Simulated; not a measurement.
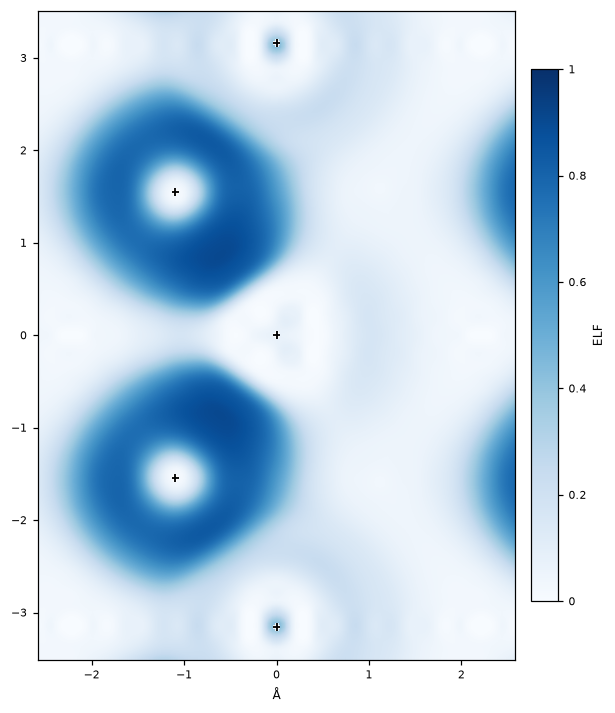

The ELF on a plane through atoms (crosses mark nuclei in the plane).

Theory: DFT, PBEsol, plane waves, PAW.

Candidates:
A. MgO, a = 4.21 Å, b = 4.21 Å, c = 4.21 Å, α = 90.00°, β = 90.00°, γ = 90.00°. Space group Fm-3m; a cell that goes back to a database of computed crystals (as listed there, or changed since), not necessarily the ambient phase; started from the database structure prototype, which need not be the ambient phase.
B. AlGa₃N₄, a = 4.47 Å, b = 4.47 Å, c = 4.47 Å, α = 90.00°, β = 90.00°, γ = 90.00°. Space group P-43m; a cell that goes back to a database of computed crystals (as listed there, or changed since), not necessarily the ambient phase; started from the database structure prototype, which need not be the ambient phase.

### Which system is this?

Candidate B: AlGa₃N₄ on the (101) plane of the conventional cell, which holds Al, Ga and N. Al–N (1.90 Å): the ELF peaks at about 0.90 between the atoms; a polar covalent bond. Ga–N (1.95 Å): the ELF peaks at about 0.85 in the valence shell of N, 0.7 Å from its nucleus, and is about 0.45 at the midpoint.

Cost: of two timed runs behind this (PBEsol relaxation; inputs of 2 to 8 atoms), the shorter took 2.6 s of wall time and the longer 6.1 s, on 2 to 4 threads of Arm Neoverse V1 or Arm Neoverse V2. The hosts were shared, so the times are rough. The program was a development build.
